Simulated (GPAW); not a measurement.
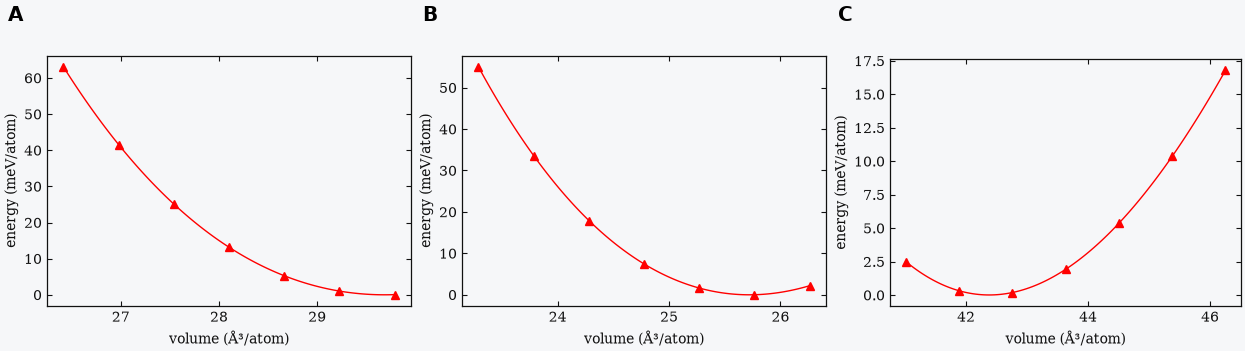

Each panel shows the energy against volume for one of these solids: Ca, Fm-3m (No. 225); CdSe, P6_3mc (No. 186); ScTe, P6_3/mmc (No. 194).

Calculation (GPAW 26.7.0): PAW DFT in plane waves, on a grid or in atomic orbitals, no spin polarisation; energies at scaled volumes of the given cell, shape and fractions fixed, counted from the fit's minimum, third-order Birch-Murnaghan fit. Level: PBE.

**Which panel belongs to which solid?**

A is CdSe (energy from 0.05 meV/atom to 63.05 meV/atom, V0 29.69 Å³/atom, B0 45 GPa); B is ScTe (energy from 0.02 meV/atom to 54.96 meV/atom, V0 25.72 Å³/atom, B0 64.3 GPa); C is Ca (energy from 0.18 meV/atom to 16.78 meV/atom, V0 42.38 Å³/atom, B0 17.3 GPa).

For CdSe, limits of the calculation: the fit and the printed pressures don't fully agree, or the minimum lies near the end of the range; shape and atomic fractions are frozen while scaling, which makes layered, chain and framework solids too stiff.

For ScTe, limits of the calculation: shape and atomic fractions are frozen while scaling, which makes layered, chain and framework solids too stiff.

Time and hardware: 3 timed runs behind this (PBE equation of state) needed 44 s to 9.5 min of wall time each, on one thread of various Arm Neoverse and Intel Xeon processors. The hosts were shared with other jobs, which can slow a run.
